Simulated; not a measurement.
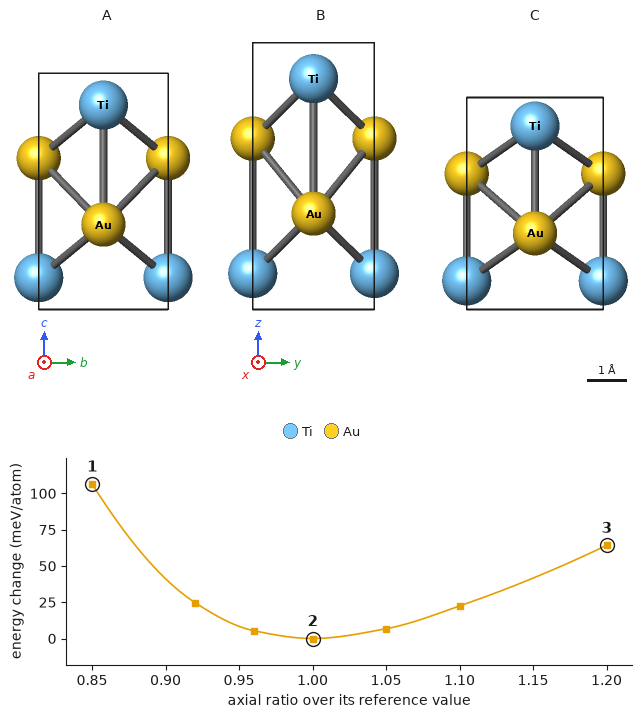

Crystalline TiAu (P4/nmm): the ratio of the cell's length along z to its lengths across, counted as 1 for the reference, is changed at fixed volume (a c/a path), with the atoms kept at their fractional coordinates. x, y and z are the Cartesian axes of the input. The frames are shuffled; the numbered points of the plot belong to them. The picture is a ball-and-stick view of the cell of the calculation, seen along the a axis.

The calculation used an electronic-structure code, DFT PBE, scalar-relativistic, plane waves, PAW. (plane-wave cutoff 420 eV; k-point mesh 16 × 16 × 10; occupations gaussian; smearing width 0.15 eV; no spin polarisation). Energies (free energies at the smearing named) are counted from the relaxed crystal.

Question: Which frame belongs to which numbered point?

Answer: Point 1 is frame C (the relative ratio 0.85, 106.5 meV/atom); 2 is frame A (the relative ratio 1.00, 0.0 meV/atom); 3 is frame B (the relative ratio 1.20, 64.2 meV/atom). Of the computed points the lowest is at the relative ratio 1.00, 0.0 meV/atom. The distortion keeps the space group P4/nmm. At the relative ratio 1.20 the cell of the drawing goes a 3.349 → 3.152 Å, b 3.349 → 3.152 Å, c 6.116 → 6.907 Å.

Time and hardware: 7 of the runs behind this (PBE single point; inputs of 4 atoms) took 27 to 41 s of wall time each (median 29 s), on one thread of Arm Neoverse V1. Launch command: `dft run input.yaml --threads 1 --pin off --max-ram 2560MiB --backend cpu --events-out ev --progress --plain --runs-dir out`. The hosts were shared, so the times are rough. The program was a development build.
